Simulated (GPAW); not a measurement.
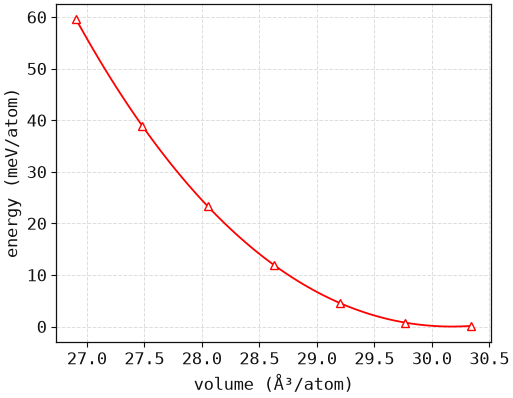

Plotted: energy against volume.

Method: PAW DFT in plane waves, on a grid or in atomic orbitals, no spin polarisation; energies at scaled volumes of the given cell, shape and fractions fixed, counted from the fit's minimum, third-order Birch-Murnaghan fit (GPAW 26.7.0). Level: BP86.

For which of these solids was it computed?
A. Ag, Fm-3m (No. 225)
B. GaSb, F-43m (No. 216)
C. SiC, F-43m (No. 216)

B, GaSb: energy from 0.15 meV/atom to 59.53 meV/atom, V0 30.17 Å³/atom, B0 43.9 GPa. The others give: SiC, energy from 0.31 meV/atom to 57.25 meV/atom, V0 10.62 Å³/atom, B0 208 GPa; Ag, energy from 0.24 meV/atom to 67.69 meV/atom, V0 17.86 Å³/atom, B0 87.8 GPa.

Time and hardware: 3 timed runs behind this (BP86 equation of state) took 68 to 95 s of wall time each, on one thread of Arm Neoverse V1. The hosts were shared with other jobs, which can slow a run.
